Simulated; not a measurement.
**Geometry relaxation, with input and output: LiNbZnO4 (part 1 of 3)**

- system: LiNbZnO4 (P4₃22, 28 atoms in the cell)
- method: DFT, PBE, plane-wave PAW, default files, scalar-relativistic, no spin polarisation

The structure derives from an entry of the Crystallography Open Database. It belongs to a series of runs on one base structure; here: ions relaxed at fixed cell.

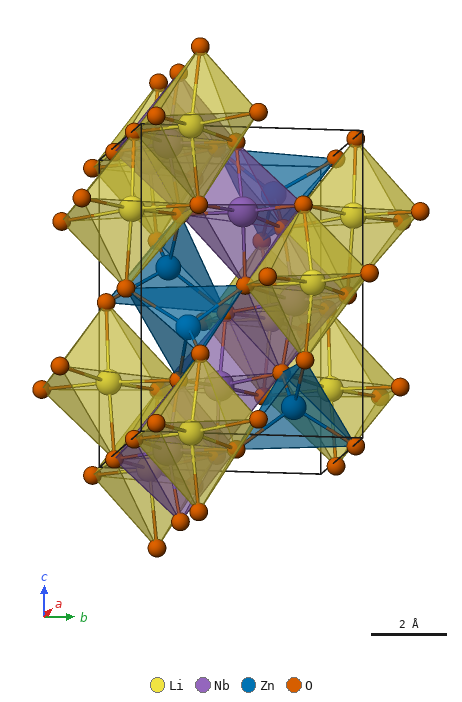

*The structure as given in the input (polyhedral view of the cell of the calculation, seen at an oblique angle; polyhedra are completed across the faces of the cell).*

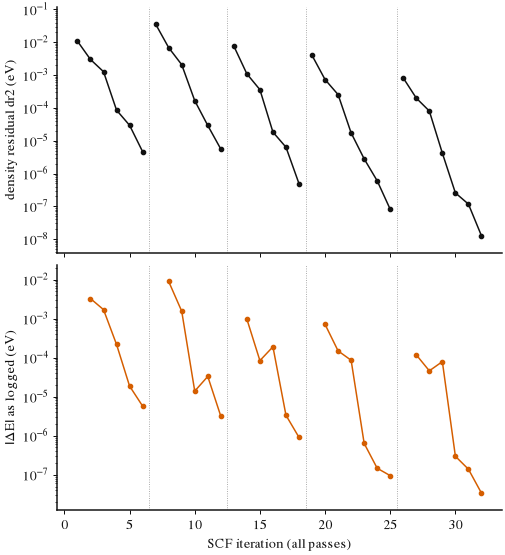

*Convergence of the self-consistent field: density residual dr2 and size of the energy change against the SCF iteration. The dotted lines part the SCF passes of the relaxation: geometry steps, rejected trials and re-solves on a re-selected basis.*

The 5 passes take 6 to 7 iterations each, 32 in all.

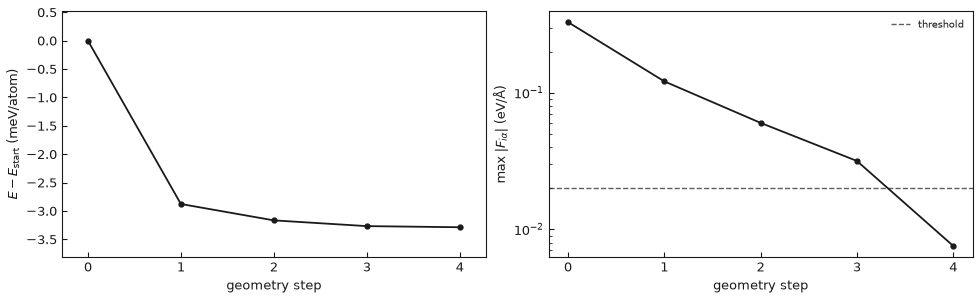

*Progress of the relaxation, step by step (the first geometry is step 0 here and step 1 in the log).*

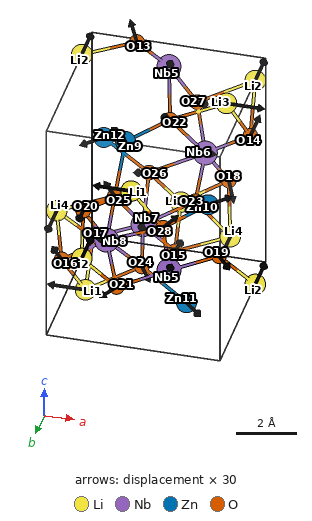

*The starting structure with the displacements as black arrows, magnified 30 times (ball-and-stick view of the cell of the calculation, seen at an oblique angle).*

After 4 geometry steps the energy has fallen by 3.3 meV per atom. Largest force component: 0.33 eV/Å at the start, 0.0076 eV/Å at the end. The largest moves, 0.046 Å, are those of Li1, Li2, Li3 and Li4. Largest moves by element: Li 0.046 Å, Zn 0.033 Å, O 0.028 Å, Nb 0.014 Å. The lattice vectors keep their values. Among the contacts that change: Nb5–O21 2.141 → 2.174 Å, Li1–O16 2.038 → 2.007 Å, Li1–O24 2.249 → 2.278 Å, Li1–O13 2.156 → 2.136 Å. Among the angles that change: O24–Li1–O28 93.3° → 90.5°, O13–Li1–O17 167.6° → 165.6°. The space group stays P4_322 (No. 95). (Atoms are counted from 1 in the order of the input.)

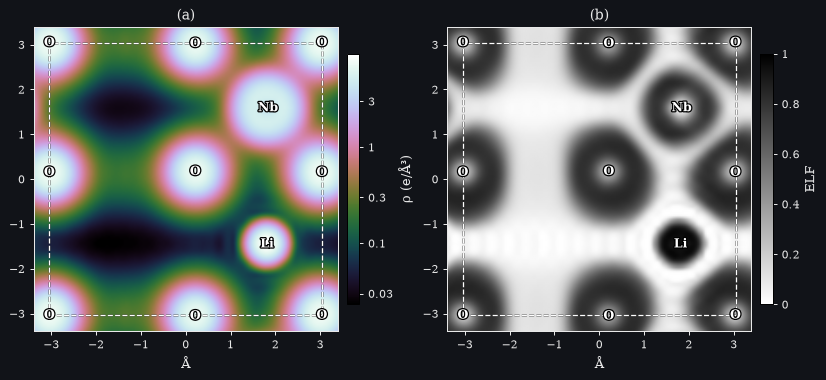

*(a) valence charge density (pseudo); (b) electron localisation function on the (001) plane of the conventional cell.*

The plane passes through Li, Nb and O nuclei. Nb–O (1.88 Å): the density is about 1.2 e/Å³ at the midpoint; the ELF peaks at about 0.80 in the valence shell of O, 0.6 Å from its nucleus, and drops to about 0.30 between the two atoms. Li–O (2.01 Å): the density is about 0.32 e/Å³ at the midpoint; the ELF is about 0.55 at the midpoint. Nb–O (2.17 Å): the density is about 0.57 e/Å³ at the midpoint; the ELF peaks at about 0.85 in the valence shell of O, 0.6 Å from its nucleus, and drops to about 0.20 between the two atoms. Li–O (2.28 Å): the density is about 0.18 e/Å³ at the midpoint; the ELF is about 0.40 at the midpoint, which marks a contact without a shared pair. Away from the nuclei the density in this plane falls to 0.02 e/Å³ at its lowest. The strong features right at Li and Nb lie inside the PAW spheres (semicore, d or f shells) and say nothing about bonding. The fields are those of the smooth PAW valence density.

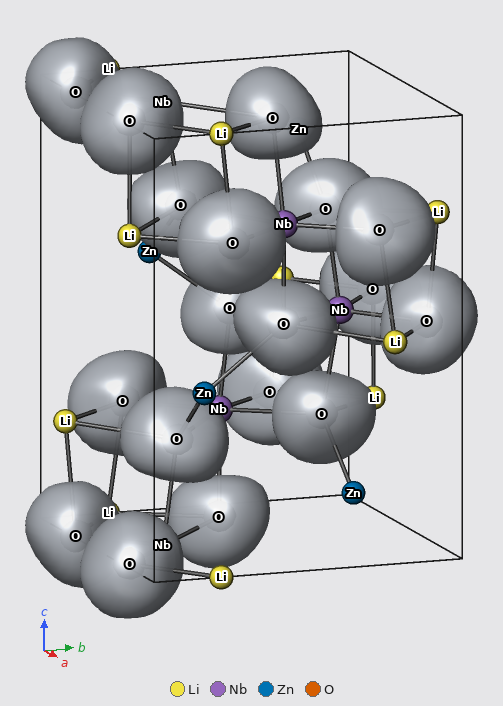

*Isosurface of the ELF at 0.6 (grey), seen slightly off an axis. Only the valence region is drawn (cores and ρ < 0.01 e/Å³ removed). Sticks mark near contacts. The outline is the cell set on symmetry axes.*

Profiles from the grid: Nb–O (1.88 Å): the ELF peaks at about 0.80 in the valence shell of O, 0.6 Å from its nucleus, and drops to about 0.30 between the two atoms. Zn–O (1.97 Å): the ELF is about 0.25 at the midpoint.

The input and output of the run follow.

**The input**
```yaml
crystal:
  lattice:
    - [6.0804, 0.0, 0.0]
    - [0.0, 6.0804, 0.0]
    - [0.0, 0.0, 8.3988]
  atoms:
    - { symbol: Li, position: [0.2254, 0.0, 0.25] }
    - { symbol: Li, position: [0.0, 0.2254, 0.0] }
    - { symbol: Li, position: [0.7746, 0.0, 0.75] }
    - { symbol: Li, position: [0.0, 0.7746, 0.5] }
    - { symbol: Nb, position: [0.5, 0.2156, 0.0] }
    - { symbol: Nb, position: [0.7844, 0.5, 0.75] }
    - { symbol: Nb, position: [0.5, 0.7844, 0.5] }
    - { symbol: Nb, position: [0.2156, 0.5, 0.25] }
    - { symbol: Zn, position: [0.2619, 0.2619, 0.625] }
    - { symbol: Zn, position: [0.7381, 0.2619, 0.375] }
    - { symbol: Zn, position: [0.7381, 0.7381, 0.125] }
    - { symbol: Zn, position: [0.2619, 0.7381, 0.875] }
    - { symbol: O, position: [0.2637, 0.0186, 0.9951] }
    - { symbol: O, position: [0.9814, 0.2637, 0.7451] }
    - { symbol: O, position: [0.7363, 0.9814, 0.4951] }
    - { symbol: O, position: [0.0186, 0.7363, 0.2451] }
    - { symbol: O, position: [0.2637, 0.9814, 0.5049] }
    - { symbol: O, position: [0.9814, 0.7363, 0.7549] }
    - { symbol: O, position: [0.7363, 0.0186, 0.0049] }
    - { symbol: O, position: [0.0186, 0.2637, 0.2549] }
    - { symbol: O, position: [0.2679, 0.4794, 0.0172] }
    - { symbol: O, position: [0.5206, 0.2679, 0.7672] }
    - { symbol: O, position: [0.7321, 0.5206, 0.5172] }
    - { symbol: O, position: [0.4794, 0.7321, 0.2672] }
    - { symbol: O, position: [0.2679, 0.5206, 0.4828] }
    - { symbol: O, position: [0.5206, 0.7321, 0.7328] }
    - { symbol: O, position: [0.7321, 0.4794, 0.9828] }
    - { symbol: O, position: [0.4794, 0.2679, 0.2328] }
kpoints:
  mp_grid: { grid: [4, 4, 3] }
scf:
  occupations: { method: fermi_dirac, width: 0.02 }
hamiltonian:
  xc: pbe
  pseudopotentials: { kind: paw }
output:
  forces: true
  stress: true
  populations: true
  efg:
    quadrupole_moments_barn: { Li: -0.0401, Nb: -0.32, Zn: 0.122, O: -0.02558 }
    contact_densities: true
  write_density: true
  write_potential: true
  elf: true
  volumetric_format: npy
relax:
  f_tol: 0.02
  max_steps: 60
```

Launch command:
```bash
dft run input.yaml --threads 1 --pin off --max-ram 3072MiB --backend cpu --events-out ev --progress --plain --runs-dir out
```

**The program's output**
```
Warning: output.stress: scf.convergence.dr2_threshold = 1e-7 eV (the SCF's general default) is looser than the 2.8e-9 eV advised for a printed stress (1e-10 eV for each atom of the cell: 28). What an SCF threshold leaves in a stress goes as its square root, and in the free energy as the threshold itself, and one threshold admits the most on a small cell: of the crystals measured, under no hybrid functional and no lock of the moments, on runs that ended without the residual-converged pass, on stresses that held no estimate of that error, the worst erred by over 100 MPa in a component at 1e-7 eV an atom and by under 5 at 1e-10. Every solve of this run answers to scf.convergence.dr2_threshold, and the tensor of one is reported: a single SCF on the reported geometry and on this run's grids (its basis.xc_grid and basis.ecutrho_ratio typed), with scf.convergence.dr2_threshold at 2.8e-9 eV or tighter, prints it and tightens no other solve. Else set scf.convergence.dr2_threshold to 2.8e-9 eV or tighter. The threshold is an SCF's pass mark: one that does not reach it within its budget of iterations ends unconverged, or closes short of it on a stop that the run arms, and scf.convergence.dr2_threshold's page says what that costs each kind of run
Nb: output.efg is read without spin–orbit coupling, which moves field gradients at and beside such atoms by some per cent and up to a factor of two; PAW files take it under magnetization.noncollinear and magnetization.spin_orbit
Engine: dft, x86_64-unknown-linux-gnu
Pseudopotentials: kind: paw
Pseudopotential: Li, paw, valence charge 3, recommended cutoff 420 eV (normal), Li.paw
Pseudopotential: Nb, paw, valence charge 13, recommended cutoff 420 eV (normal), Nb.paw
Pseudopotential: Zn, paw, valence charge 12, recommended cutoff 420 eV (normal), Zn.paw
Pseudopotential: O, paw, valence charge 6, recommended cutoff 420 eV (normal), O.paw
Functional definition: PBE
  parameter kappa = 0.804
  parameter beta = 0.06672455060314922
  exchange = pbe_x(kappa = kappa, mu = beta*pi^2/3)
  correlation = pbe_c(beta = beta)
Crystal: 28 atoms, lattice volume = 310.514 Å³
Basis set: ecut = 420 eV, 6057 PW (Γ), exchange–correlation on 90×90×120 points (8 copies of the dense FFT grid, shifted against one another)
Bands: 132, of which v1, the nominal top of the filled ones, is band 104 counted from 1 (103 counted from 0)
Symmetry: 8 space group operations
Space group: P4322 (ITA 95), of the structure as read, at distance tolerance 6.8e-5 Å
k-points: 12 of 48
Non-local potential: Li, projectors of the file, l = 0: 3, l = 1: 2, l = 2: 1
Non-local potential: Nb, projectors of the file, l = 0: 3, l = 1: 2, l = 2: 2, l = 3: 1
Non-local potential: Zn, projectors of the file, l = 0: 2, l = 1: 2, l = 2: 3, l = 3: 1
Non-local potential: O, projectors of the file, l = 0: 2, l = 1: 2, l = 2: 1
PAW form: soft (Blöchl's): semilocal exchange-correlation on the pseudo side does not see the compensation charge
PAW one-centre angular grid: Li, 110 points (default); XC on 64 Gauss nodes
PAW one-centre angular grid: Nb, 590 points (default); XC on 64 Gauss nodes
PAW one-centre angular grid: Zn, 590 points (default); XC on 64 Gauss nodes
PAW one-centre angular grid: O, 110 points (default); XC on 64 Gauss nodes
Initial density: superposition of atomic densities (neutral atoms: chi_scale 0, normalization atom), corrected by the library's trained network
Initial wavefunctions: pseudopotential atomic-orbital guess
Functional: x = pbe(κ = 0.804, μ = 0.2195149727645171), c = pbe(β = 0.06672455060314922)
SCF iter   1: F=—  HF=-41406.153243 eV  |F-HF|=—  |Δ(HF+E_count)|=         —  Δρ=2.51e-3  dr2=1.08e-2  ethr=1.77e-3  ⟨swp⟩=6.7  Hψ=6009  notcnv=0  defer=101
preconditioner: auto → Resta (q_TF=auto, 2.552 Å⁻¹)  ε∞=6.3  [insulator: Δε(μ)=3.008 eV  Ē_g=11.853 eV  σ=0.020 eV  W_gap=1.00  n_scr=98 (ndim 8)  ℏωp=27.3 eV  f_vac=0.019  D(μ)=0.00/eV (n_scr^D=0)  ε∞_Penn≈6.3]
SCF iter   2: F=—  HF=-41406.156504 eV  |F-HF|=—  |Δ(HF+E_count)|=   3.26e-3  Δρ=1.37e-3  dr2=2.99e-3  ethr=5.18e-6  ⟨swp⟩=2.0  Hψ=2909  notcnv=0  defer=187
SCF iter   3: F=—  HF=-41406.158206 eV  |F-HF|=—  |Δ(HF+E_count)|=   1.70e-3  Δρ=6.34e-4  dr2=1.27e-3  ethr=1.44e-6  ⟨swp⟩=2.0  Hψ=2260  notcnv=0  defer=187
SCF iter   4: F=—  HF=-41406.157989 eV  |F-HF|=—  |Δ(HF+E_count)|=   2.18e-4  Δρ=1.52e-4  dr2=8.55e-5  ethr=6.11e-7  ⟨swp⟩=2.0  Hψ=2151  notcnv=0  defer=187
SCF iter   5: F=—  HF=-41406.158007 eV  |F-HF|=—  |Δ(HF+E_count)|=   1.87e-5  Δρ=1.02e-4  dr2=2.95e-5  ethr=4.11e-8  ⟨swp⟩=2.2  Hψ=2343  notcnv=0  defer=187
SCF iter   6: F=-41406.158000 eV  HF=-41406.158002 eV  |F-HF|=1.59e-6  |Δ(HF+E_count)|=   5.75e-6  Δρ=3.46e-5  dr2=4.64e-6  ethr=4.81e-9  ⟨swp⟩=7.8  Hψ=10388  notcnv=0
SCF 1 converged in 6 iterations: F = -41406.158000 eV  dr2 = 4.64e-6
  greatest PAW one-centre occupation: 1.000 electrons in one spin orbital (limit 2), on the Li atom at site 3 (counted from 0), in its partial waves of l = 0
relax step   1: F+E_penalty+E_count = -41406.15799993 eV  Δ(F+E_penalty+E_count) = +0.000e0 eV  max|allowed force component| = 3.288e-1 eV/Å  Δτ_max = 0.0000 Å  (6 SCF iters, dr2 threshold 1.00e-5 eV, accepted)
Initial density: handed on by an earlier stage of this run
Initial wavefunctions: those handed on with the density
iter 1 solved again at ethr=1.65e-5 eV; its pass at ethr=3.10e-3 eV (dr2=3.43e-2 eV) is discarded
SCF iter   1: F=—  HF=-41406.249014 eV  |F-HF|=—  |Δ(HF+E_count)|=         —  Δρ=4.44e-3  dr2=3.57e-2  ethr=1.65e-5  ⟨swp⟩=1.5  Hψ=3935  notcnv=0  defer=247
preconditioner: auto → Resta (q_TF=auto, 2.552 Å⁻¹)  ε∞=6.4  [insulator: Δε(μ)=2.966 eV  Ē_g=11.799 eV  σ=0.020 eV  W_gap=1.00  n_scr=98 (ndim 8)  ℏωp=27.3 eV  f_vac=0.017  D(μ)=0.00/eV (n_scr^D=0)  ε∞_Penn≈6.4]
SCF iter   2: F=—  HF=-41406.240074 eV  |F-HF|=—  |Δ(HF+E_count)|=   8.94e-3  Δρ=2.14e-3  dr2=6.86e-3  ethr=1.65e-5  ⟨swp⟩=2.3  Hψ=2049  notcnv=0  defer=247
SCF iter   3: F=—  HF=-41406.238525 eV  |F-HF|=—  |Δ(HF+E_count)|=   1.55e-3  Δρ=9.06e-4  dr2=2.08e-3  ethr=3.30e-6  ⟨swp⟩=2.0  Hψ=2267  notcnv=0  defer=247
SCF iter   4: F=—  HF=-41406.238511 eV  |F-HF|=—  |Δ(HF+E_count)|=   1.39e-5  Δρ=1.99e-4  dr2=1.66e-4  ethr=1.00e-6  ⟨swp⟩=2.0  Hψ=2114  notcnv=0  defer=247
SCF iter   5: F=—  HF=-41406.238544 eV  |F-HF|=—  |Δ(HF+E_count)|=   3.30e-5  Δρ=9.72e-5  dr2=2.91e-5  ethr=7.98e-8  ⟨swp⟩=2.0  Hψ=2125  notcnv=0  defer=247
SCF iter   6: F=-41406.238538 eV  HF=-41406.238541 eV  |F-HF|=2.73e-6  |Δ(HF+E_count)|=   3.17e-6  Δρ=4.41e-5  dr2=5.57e-6  ethr=3.25e-9  ⟨swp⟩=9.8  Hψ=12325  notcnv=0
SCF 2 converged in 6 iterations: F = -41406.238538 eV  dr2 = 5.57e-6
  greatest PAW one-centre occupation: 1.000 electrons in one spin orbital (limit 2), on the Li atom at site 2 (counted from 0), in its partial waves of l = 0
relax step   2: F+E_penalty+E_count = -41406.23853804 eV  Δ(F+E_penalty+E_count) = -8.054e-2 eV  max|allowed force component| = 1.211e-1 eV/Å  Δτ_max = 0.0253 Å  (6 SCF iters, dr2 threshold 6.76e-6 eV, accepted)
SCF iter   1: F=—  HF=-41406.247475 eV  |F-HF|=—  |Δ(HF+E_count)|=         —  Δρ=1.77e-3  dr2=7.65e-3  ethr=2.97e-5  ⟨swp⟩=3.8  Hψ=3182  notcnv=0  defer=248
preconditioner: auto → Resta (q_TF=auto, 2.552 Å⁻¹)  ε∞=6.4  [insulator: Δε(μ)=2.951 eV  Ē_g=11.776 eV  σ=0.020 eV  W_gap=1.00  n_scr=98 (ndim 8)  ℏωp=27.3 eV  f_vac=0.017  D(μ)=0.00/eV (n_scr^D=0)  ε∞_Penn≈6.4]
SCF iter   2: F=—  HF=-41406.246505 eV  |F-HF|=—  |Δ(HF+E_count)|=   9.71e-4  Δρ=8.11e-4  dr2=1.09e-3  ethr=3.68e-6  ⟨swp⟩=2.0  Hψ=2776  notcnv=0  defer=248
SCF iter   3: F=—  HF=-41406.246421 eV  |F-HF|=—  |Δ(HF+E_count)|=   8.40e-5  Δρ=4.09e-4  dr2=3.60e-4  ethr=5.25e-7  ⟨swp⟩=2.1  Hψ=2159  notcnv=0  defer=248
SCF iter   4: F=—  HF=-41406.246610 eV  |F-HF|=—  |Δ(HF+E_count)|=   1.90e-4  Δρ=6.87e-5  dr2=1.83e-5  ethr=1.73e-7  ⟨swp⟩=2.1  Hψ=2070  notcnv=0  defer=248
SCF iter   5: F=—  HF=-41406.246614 eV  |F-HF|=—  |Δ(HF+E_count)|=   3.35e-6  Δρ=4.61e-5  dr2=6.35e-6  ethr=8.79e-9  ⟨swp⟩=2.0  Hψ=2434  notcnv=0  defer=248
SCF iter   6: F=-41406.246613 eV  HF=-41406.246613 eV  |F-HF|=1.09e-7  |Δ(HF+E_count)|=   9.08e-7  Δρ=1.27e-5  dr2=4.92e-7  ethr=4.40e-10  ⟨swp⟩=6.8  Hψ=9977  notcnv=0
SCF 3 converged in 6 iterations: F = -41406.246613 eV  dr2 = 4.92e-7
  greatest PAW one-centre occupation: 1.000 electrons in one spin orbital (limit 2), on the Li atom at site 0 (counted from 0), in its partial waves of l = 0
relax step   3: F+E_penalty+E_count = -41406.24661298 eV  Δ(F+E_penalty+E_count) = -8.075e-3 eV  max|allowed force component| = 6.010e-2 eV/Å  Δτ_max = 0.0142 Å  (6 SCF iters, dr2 threshold 9.16e-7 eV, accepted)
SCF iter   1: F=—  HF=-41406.250223 eV  |F-HF|=—  |Δ(HF+E_count)|=         —  Δρ=1.12e-3  dr2=3.99e-3  ethr=1.74e-5  ⟨swp⟩=2.8  Hψ=3065  notcnv=0  defer=248
preconditioner: auto → Resta (q_TF=auto, 2.552 Å⁻¹)  ε∞=6.4  [insulator: Δε(μ)=2.945 eV  Ē_g=11.771 eV  σ=0.020 eV  W_gap=1.00  n_scr=98 (ndim 8)  ℏωp=27.3 eV  f_vac=0.017  D(μ)=0.00/eV (n_scr^D=0)  ε∞_Penn≈6.4]
SCF iter   2: F=—  HF=-41406.249511 eV  |F-HF|=—  |Δ(HF+E_count)|=   7.12e-4  Δρ=5.66e-4  dr2=7.31e-4  ethr=1.92e-6  ⟨swp⟩=1.0  Hψ=1824  notcnv=0  defer=248
SCF iter   3: F=—  HF=-41406.249362 eV  |F-HF|=—  |Δ(HF+E_count)|=   1.49e-4  Δρ=2.42e-4  dr2=2.54e-4  ethr=3.51e-7  ⟨swp⟩=2.0  Hψ=2137  notcnv=0  defer=248
SCF iter   4: F=—  HF=-41406.249448 eV  |F-HF|=—  |Δ(HF+E_count)|=   8.58e-5  Δρ=6.46e-5  dr2=1.73e-5  ethr=1.22e-7  ⟨swp⟩=2.0  Hψ=2127  notcnv=0  defer=248
SCF iter   5: F=—  HF=-41406.249447 eV  |F-HF|=—  |Δ(HF+E_count)|=   6.37e-7  Δρ=3.00e-5  dr2=2.80e-6  ethr=8.30e-9  ⟨swp⟩=2.0  Hψ=2139  notcnv=0  defer=248
SCF iter   6: F=—  HF=-41406.249447 eV  |F-HF|=—  |Δ(HF+E_count)|=   1.47e-7  Δρ=1.40e-5  dr2=6.00e-7  ethr=2.35e-10  ⟨swp⟩=8.7  Hψ=10907  notcnv=0
SCF iter   7: F=-41406.249447 eV  HF=-41406.249447 eV  |F-HF|=3.37e-9  |Δ(HF+E_count)|=   9.50e-8  Δρ=5.05e-6  dr2=8.12e-8  ethr=2.35e-10  ⟨swp⟩=7.8  Hψ=8656  notcnv=0
SCF 4 converged in 7 iterations: F = -41406.249447 eV  dr2 = 8.12e-8
relax step   4: F+E_penalty+E_count = -41406.24944707 eV  Δ(F+E_penalty+E_count) = -2.834e-3 eV  max|allowed force component| = 3.163e-2 eV/Å  Δτ_max = 0.0105 Å  (7 SCF iters, dr2 threshold 4.90e-7 eV, accepted)
```

Run time: the run behind this (28 atoms in its input) took 2.6 min of wall time on one thread of Intel Xeon 6975P-C (Granite Rapids). The host was shared, so the time is rough. The program was a development build.
